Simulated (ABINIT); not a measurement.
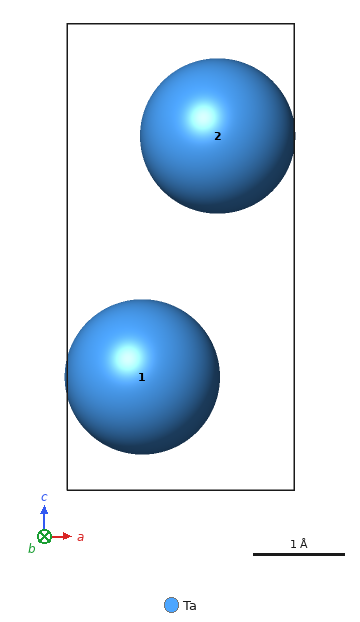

*The input geometry (spheres-only view of the cell of the calculation, along the b axis; atoms are numbered from 1 in the order of the input). An atom can appear more than once, as a periodic image.*

Run report: Ta, single-point calculation

Ta (P-1, 2 atoms in the cell), computed with Kohn-Sham DFT of a periodic cell, PBEsol, PseudoDojo NC SR PBEsol v0.4.1 standard, no spin polarisation (ABINIT 10.8.3).

The structure derives from a Materials Project entry.

**Input file**
```
# Pseudopotentials
pp_dirpath "./"
pseudos "Ta.upf"

# Structure
acell 5.4809088767 5.4809088767 9.7628429448
rprim
     1.0000000000     0.0000000000     0.0000000000
    -0.5000000000     0.8660254038     0.0000000000
     0.0000000000     0.0000000000     1.0000000000
ntypat 1
znucl 73
natom 2
typat 1 1
xcart
    -0.0171702027     1.6891174329     1.2546606385
     1.4505195791     0.8162583121     3.9225503635 Angstrom
chkprim 0
chksymtnons 0
tolsym 1.0e-6

# Plane-wave basis
ecut 789.130201 eV

# k points
kptopt 1
ngkpt 11 11 5
nshiftk 1
shiftk 0.0 0.0 0.0

# Exchange and correlation
ixc -116133

# Bands and occupations
nband 17
occopt 3
tsmear 0.05 eV

# SCF cycle
nstep 100
tolvrs 1.0e-10

# Output
iomode 3
prtwf 0
prtden 0
prteig 0
prtebands 0
enunit 1
```

Command:
```bash
abinit run.abi > log 2>&1
```

**Output**
```
.Version 10.8.3 of ABINIT
 Symmetries : space group P-1 (#  2); Bravais aP (primitive triclinic)
================================================================================
 Values of the parameters that define the memory need of the present run
     intxc =       0    ionmov =       0      iscf =       7    lmnmax =       8
     lnmax =       8     mgfft =      48  mpssoang =       4    mqgrid =    3001
     natom =       2  nloc_mem =       1    nspden =       1   nspinor =       1
    nsppol =       1      nsym =       2    n1xccc =    2501    ntypat =       1
    occopt =       3   xclevel =       2
       mpw =        1927          nfft =       43200          nkpt =         303
================================================================================
================================================================================

--------------------------------------------------------------------------------
------------- Echo of variables that govern the present computation ------------
--------------------------------------------------------------------------------
 -outvars: echo values of preprocessed input variables --------
            acell      5.4809088767E+00  5.4809088767E+00  9.7628429448E+00 Bohr
              amu      1.80947900E+02
          chkprim           0
      chksymtnons           0
             ecut      2.90000000E+01 Hartree
           enunit           1
                       outvar_i_n : Printing only first  50 k-points.
              ixc     -116133
                       outvar_i_n : Printing only first  50 k-points.
         kptrlatt       11    0    0      0   11    0      0    0    5
          kptrlen      4.88142147E+01
            natom           2
            nband          17
            ngfft          30      30      48
             nkpt         303
            nstep         100
             nsym           2
           ntypat           1
                       prtocc : prtvol=0, do not print more k-points.
           occopt           3
           prtden           0
        prtebands           0
           prteig           0
            prtwf           0
            rprim      1.0000000000E+00  0.0000000000E+00  0.0000000000E+00
                      -5.0000000000E-01  8.6602540380E-01  0.0000000000E+00
                       0.0000000000E+00  0.0000000000E+00  1.0000000000E+00
          spgroup           2
           tolsym      1.00000000E-06
           tolvrs      1.00000000E-10
           tsmear      1.83746611E-03 Hartree
            typat      1  1
                       outvars : Printing only first  50 k-points.
           xangst     -1.7170202700E-02  1.6891174329E+00  1.2546606385E+00
                       1.4505195791E+00  8.1625831210E-01  3.9225503635E+00
            xcart     -3.2446980629E-02  3.1919693427E+00  2.3709649877E+00
                       2.7410847448E+00  1.5425046579E+00  7.4125459021E+00
             xred      3.3031700021E-01  6.7247400045E-01  2.4285600016E-01
                       6.6260000045E-01  3.2497000022E-01  7.5926100051E-01
            znucl       73.00000

================================================================================

 chkinp: Checking input parameters for consistency.

================================================================================
== DATASET  1 ==================================================================

--- !DatasetInfo
iteration_state: {dtset: 1, }
dimensions: {natom: 2, nkpt: 303, mband: 17, nsppol: 1, nspinor: 1, nspden: 1, mpw: 1927, }
cutoff_energies: {ecut:  29.0, pawecutdg:  -1.0, }
electrons: {nelect:   2.60000000E+01, charge:   0.00000000E+00, occopt:   3.00000000E+00, tsmear:   1.83746611E-03, }
meta: {optdriver: 0, ionmov: 0, optcell: 0, iscf: 7, paral_kgb: 0, }
...

 Real(R)+Recip(G) space primitive vectors, cartesian coordinates (Bohr,Bohr^-1):
 R(1)=  5.4809089  0.0000000  0.0000000  G(1)=  0.1824515  0.1053384  0.0000000
 R(2)= -2.7404544  4.7466063  0.0000000  G(2)=  0.0000000  0.2106768  0.0000000
 R(3)=  0.0000000  0.0000000  9.7628429  G(3)=  0.0000000  0.0000000  0.1024292
 Unit cell volume ucvol=  2.5398736E+02 bohr^3
 Angles (23,13,12)=  9.00000000E+01  9.00000000E+01  1.20000000E+02 degrees

 getcut: wavevector=  0.0000  0.0000  0.0000  ngfft=  30  30  48
         ecut(hartree)=     29.000   => boxcut(ratio)=   2.02815

--- Pseudopotential description ------------------------------------------------
- pspini: atom type   1  psp file is ./Ta.upf
12 -116133 3 -1 1432                          pspcod,pspxc,lmax,lloc,mmax
     nproj     2     2     2     2

   1.12880592E+03                                ecore*ucvol(ha*bohr**3)
--------------------------------------------------------------------------------

================================================================================

--- !BeginCycle
iteration_state: {dtset: 1, }
solver: {iscf: 7, nstep: 100, nline: 4, wfoptalg: 0, }
tolerances: {tolvrs: 1.00E-10, }
...

     iter   Etot(hartree)      deltaE(h)  residm     vres2
 ETOT  1  -130.06865525647    -1.301E+02 1.230E-01 3.770E+01
 ETOT  2  -130.13957631452    -7.092E-02 2.261E-02 1.282E+00
 ETOT  3  -130.13985561946    -2.793E-04 5.515E-03 2.408E-02
 ETOT  4  -130.13985925048    -3.631E-06 9.314E-03 1.323E-03
 ETOT  5  -130.13985945782    -2.073E-07 7.603E-03 2.680E-05
 ETOT  6  -130.13985946536    -7.544E-09 8.038E-03 1.978E-07
 ETOT  7  -130.13985946581    -4.462E-10 1.577E-03 1.983E-08
 ETOT  8  -130.13985946585    -4.044E-11 7.283E-04 2.760E-11

 At SCF step    8       vres2   =  2.76E-11 < tolvrs=  1.00E-10 =>converged.

 Cartesian components of stress tensor (hartree/bohr^3)
  sigma(1 1)=  2.76996883E-04  sigma(3 2)= -4.64871274E-06
  sigma(2 2)=  2.30978664E-04  sigma(3 1)=  2.24926739E-06
  sigma(3 3)=  1.71557460E-04  sigma(2 1)= -9.99767602E-06

--- !ResultsGS
iteration_state: {dtset: 1, }
comment   : Summary of ground state results
lattice_vectors:
- [  5.4809089,   0.0000000,   0.0000000, ]
- [ -2.7404544,   4.7466063,   0.0000000, ]
- [  0.0000000,   0.0000000,   9.7628429, ]
lattice_lengths: [   5.48091,    5.48091,    9.76284, ]
lattice_angles: [ 90.000,  90.000, 120.000, ] # degrees, (23, 13, 12)
lattice_volume:   2.5398736E+02
convergence: {deltae: -4.044E-11, res2:  2.760E-11, residm:  7.283E-04, diffor: null, }
etotal    :  -1.30139859E+02
entropy   :   0.00000000E+00
fermie    :   4.84283805E-01
cartesian_stress_tensor: # hartree/bohr^3
- [  2.76996883E-04,  -9.99767602E-06,   2.24926739E-06, ]
- [ -9.99767602E-06,   2.30978664E-04,  -4.64871274E-06, ]
- [  2.24926739E-06,  -4.64871274E-06,   1.71557460E-04, ]
pressure_GPa:  -6.6642E+00
xred      :
- [  3.3032E-01,   6.7247E-01,   2.4286E-01, Ta]
- [  6.6260E-01,   3.2497E-01,   7.5926E-01, Ta]
cartesian_forces: # hartree/bohr
- [ -4.50072020E-04,   7.83586028E-04,   1.73516237E-02, ]
- [  4.50072020E-04,  -7.83586028E-04,  -1.73516237E-02, ]
force_length_stats: {min:   1.73751379E-02, max:   1.73751379E-02, mean:   1.73751379E-02, }
...

 Integrated electronic density in atomic spheres:
 ------------------------------------------------
 Atom  Sphere_radius  Integrated_density
    1        2.00000          9.24487434
    2        2.00000          9.24843550
================================================================================

 ----iterations are completed or convergence reached----

 Mean square residual over all n,k,spin=   44.123E-07; max=  72.831E-05
 reduced coordinates (array xred) for    2 atoms
       0.330317000210      0.672474000449      0.242856000156
       0.662600000455      0.324970000218      0.759261000510
 rms dE/dt=  9.7856E-02; max dE/dt=  1.6940E-01; dE/dt below (all hartree)
    1       0.002466803731     -0.004952776261     -0.169401176635
    2      -0.002466803731      0.004952776261      0.169401176635

 cartesian coordinates (angstrom) at end:
    1     -0.01717020270000     1.68911743290000     1.25466063850000
    2      1.45051957910000     0.81625831210000     3.92255036350000

 cartesian forces (hartree/bohr) at end:
    1     -0.00045007202031     0.00078358602795     0.01735162366054
    2      0.00045007202031    -0.00078358602795    -0.01735162366054
 frms,max,avg= 1.0031541E-02 1.7351624E-02   0.000E+00  0.000E+00  0.000E+00 h/b

 cartesian forces (eV/Angstrom) at end:
    1     -0.02314363381345     0.04029361363029     0.89225636330138
    2      0.02314363381345    -0.04029361363029    -0.89225636330138
 frms,max,avg= 5.1584255E-01 8.9225636E-01   0.000E+00  0.000E+00  0.000E+00 e/A
 length scales=  5.480908876700  5.480908876700  9.762842944800 bohr
              =  2.900372070618  2.900372070618  5.166273996508 angstroms
 Fermi (or HOMO) energy (eV) =  13.17803   Average Vxc (eV)= -12.97989
 Eigenvalues (   eV  ) for nkpt= 303  k points:
 kpt#   1, nband= 17, wtk=  0.00165, kpt=  0.0000  0.0000  0.0000 (reduced coord)
 -54.44286  -54.38129  -21.36055  -20.52974  -20.42426  -20.42056  -20.34290  -20.33069
   4.98551    8.24915   12.53544   13.14069   13.71333   13.75517   14.26476   14.32228
  16.11111
 prteigrs : prtvol=0 or 1, do not print more k-points.

--- !EnergyTerms
iteration_state     : {dtset: 1, }
comment             : Components of total free energy in Hartree
kinetic             :  3.42093520904744E+01
hartree             :  1.54117037511292E+01
xc                  : -2.93614621580335E+01
Ewald energy        : -9.68950309371425E+01
psp_core            :  4.44433903162138E+00
local_psp           : -6.70404281584309E+01
non_local_psp       :  9.09235107753967E+00
internal            : -1.30139175302842E+02
'-kT*entropy'       : -6.84163006166791E-04
total_energy        : -1.30139859465848E+02
total_energy_eV     : -3.54128598192289E+03
band_energy         : -1.32350743037708E+01
...

 Cartesian components of stress tensor (hartree/bohr^3)
  sigma(1 1)=  2.76996883E-04  sigma(3 2)= -4.64871274E-06
  sigma(2 2)=  2.30978664E-04  sigma(3 1)=  2.24926739E-06
  sigma(3 3)=  1.71557460E-04  sigma(2 1)= -9.99767602E-06

-Cartesian components of stress tensor (GPa)         [Pressure= -6.6642E+00 GPa]
- sigma(1 1)=  8.14952966E+00  sigma(3 2)= -1.36769851E-01
- sigma(2 2)=  6.79562692E+00  sigma(3 1)=  6.61757313E-02
- sigma(3 3)=  5.04739474E+00  sigma(2 1)= -2.94141784E-01

== END DATASET(S) ==============================================================
================================================================================

 -outvars: echo values of variables after computation  --------
            acell      5.4809088767E+00  5.4809088767E+00  9.7628429448E+00 Bohr
           etotal     -1.3013985947E+02
            fcart     -4.5007202031E-04  7.8358602795E-04  1.7351623661E-02
                       4.5007202031E-04 -7.8358602795E-04 -1.7351623661E-02
            rprim      1.0000000000E+00  0.0000000000E+00  0.0000000000E+00
                      -5.0000000000E-01  8.6602540380E-01  0.0000000000E+00
                       0.0000000000E+00  0.0000000000E+00  1.0000000000E+00
           strten      2.7699688296E-04  2.3097866409E-04  1.7155746022E-04
                      -4.6487127376E-06  2.2492673897E-06 -9.9976760232E-06
           xangst     -1.7170202700E-02  1.6891174329E+00  1.2546606385E+00
                       1.4505195791E+00  8.1625831210E-01  3.9225503635E+00
             xred      3.3031700021E-01  6.7247400045E-01  2.4285600016E-01
                       6.6260000045E-01  3.2497000022E-01  7.5926100051E-01
 Calculation completed.
```

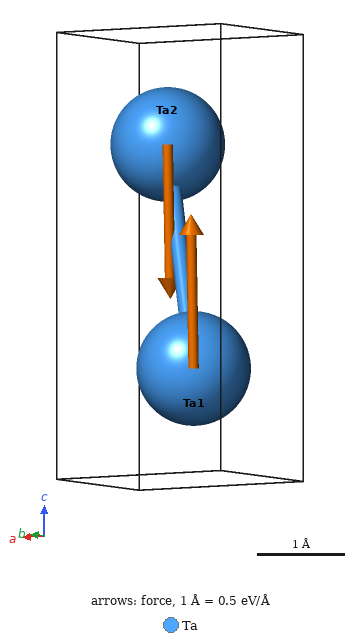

*Forces on the atoms as orange arrows (ball-and-stick view of the cell of the calculation, seen at an oblique angle; atoms are numbered from 1 in the order of the input).*

The largest act on Ta1, Ta2 (0.89 eV/Å). The geometry is not a stationary point of this energy.

**Results in brief**

```json
{"quantity": "outcome", "value": "converged"}
{"quantity": "space group (tolerance 0.01 Å)", "value": "P-1 (2)"}
{"quantity": "electrons treated", "value": "26"}
{"quantity": "free energy", "value": "−3541.2860 eV"}
{"quantity": "Fermi energy", "value": "13.178 eV"}
{"quantity": "gap on the k-point mesh", "value": "none (metallic)"}
{"quantity": "pressure", "value": "−6.66 GPa"}
{"quantity": "largest force (length of the vector)", "value": "0.893 eV/Å"}
{"quantity": "hardware", "value": "1 thread of Arm Neoverse V2, 24 GiB of memory available, shared host"}
{"quantity": "wall time", "value": "3.6 min"}
{"quantity": "peak memory", "value": "0.21 GiB"}
```

**Notes**

Spin–orbit coupling is left out, which matters for Ta. The cell is under a tension of 6.7 GPa at this level, so it is not at its volume of zero pressure.
